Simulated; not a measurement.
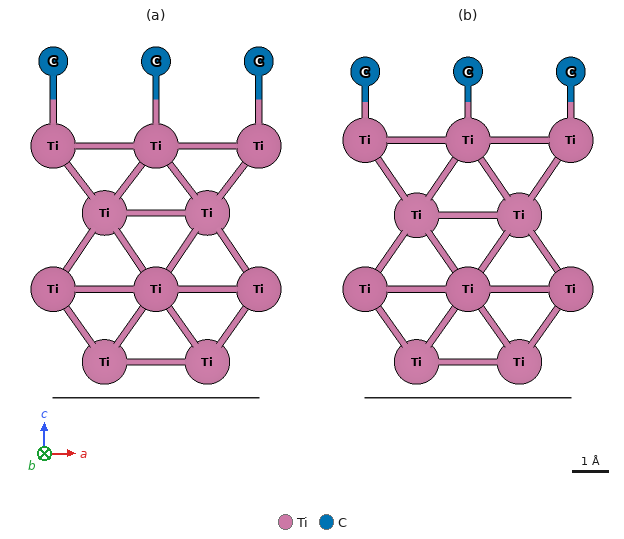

The structure of a slab of composition Ti4C (cut from the Fm-3m phase) before (left) and after (right) a constrained relaxation, at one scale.

A ball-and-stick model of the 2 × 2 repeat of the cell, outlined in the plane, without the vacuum, seen along the b axis.

Case: C put at a top Ti site. The slab is the (1 0 0) face of Ti with C on it. 2 atoms are held fixed.

Computed with DFT PBEsol, scalar-relativistic, plane waves, PAW.

Input file:
```yaml
crystal:
  lattice:
    - [2.8679135958, 0.0, 0.0]
    - [0.0, 2.8679135958, 0.0]
    - [0.0, 0.0, 25.0837634544]
  atoms:
    - { symbol: Ti, position: [0.5, 0.5, 0.3388646212] }
    - { symbol: Ti, position: [0.0, 0.0, 0.4197105897] }
    - { symbol: Ti, position: [0.5, 0.5, 0.5045747292] }
    - { symbol: Ti, position: [0.0, 0.0, 0.579220464] }
    - { symbol: C, position: [0.0, 0.0, 0.6733052294] }
basis:
  ecutwfc: 420
kpoints:
  mp_grid: { grid: [10, 10, 1] }
hamiltonian:
  xc: pbesol
scf:
  occupations: { method: gaussian, width: 0.1 }
output:
  forces: true
  eigenvalues: true
  write_density: true
  write_potential: true
  elf: true
  volumetric_format: npy
relax:
  adjacent_minimum: "off"
  f_tol: 0.03
  max_steps: 70
  constraints: [{ sites: [0, 1] }]
efield:
  axis: 3
  dipole_correction: true
  ramp_width: 0.04
```

Run as
```bash
dft run input.yaml --threads 1 --pin off --max-ram 2560MiB --backend cpu --events-out ev --progress --plain --runs-dir out
```

Q: What changed between the two?

A: Over 4 accepted moves (5 points after the start) the energy falls by 0.613 eV per cell of the calculation. Largest force component left free by the constraints: 2.2 eV/Å at the start, 0.0091 eV/Å at the end. 1 step only repeated the SCF at the same geometry. The largest move is that of C5, 0.29 Å along the normal (−c). Largest moves by element: C 0.29 Å, Ti 0.16 Å. The cell stays as it was. Among the contacts that change: Ti4–C5 2.360 → 1.915 Å, Ti3–Ti4 2.760 → 2.917 Å, Ti2–Ti3 2.940 → 2.893 Å.

Limits of the set-up: the periodic images lie only 2.9 Å apart, so the values are limited by the cell's size.

Timing: the PBEsol relaxation behind this (5 atoms in its input) took 1.8 min of wall time on one thread of Intel Xeon Platinum 8375C (Ice Lake), with a peak memory of 0.5 GiB. The host was shared with other jobs. The program was a development build.
